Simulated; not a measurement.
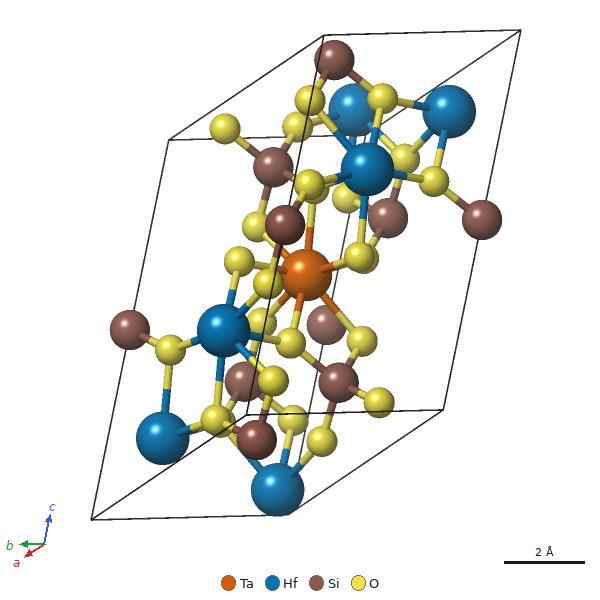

The image is a ball-and-stick drawing of a crystal, viewed from a general direction. Lines trace the edges of the supercell. The host is HfSiO4, in a cell of 36 sites, and the cell is neutral.

### How does this supercell depart from the perfect host?

Tantalum on a hafnium site (a substitutional impurity). It is bonded to eight O at about 2.1 to 2.2 Å. Some metal-metal contacts may not be counted.

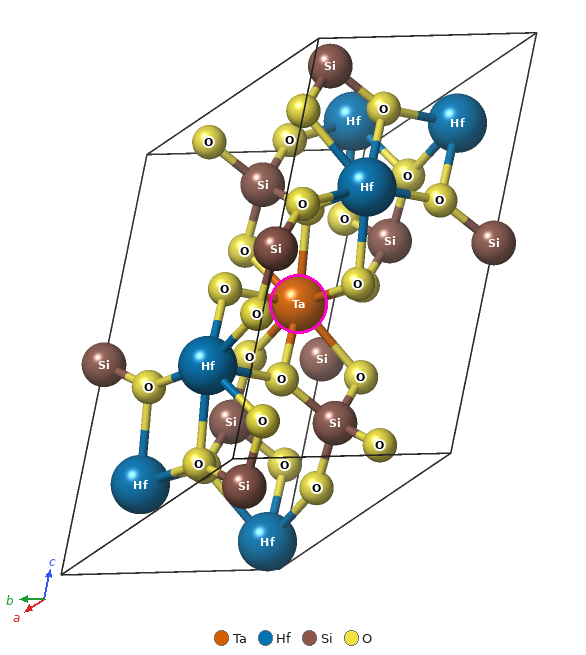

The same cell with a ring at the defect's site.

The atoms were relaxed in the host's cell with DFT PBEsol, scalar-relativistic, plane waves, PAW.

The PBEsol relaxation behind this (36 atoms in its input) took 63 s on 8 threads of AMD EPYC 9B14 (Zen 4), with a peak memory of 3.3 GiB. The machine was shared, so the time is rough. The program was a development build.
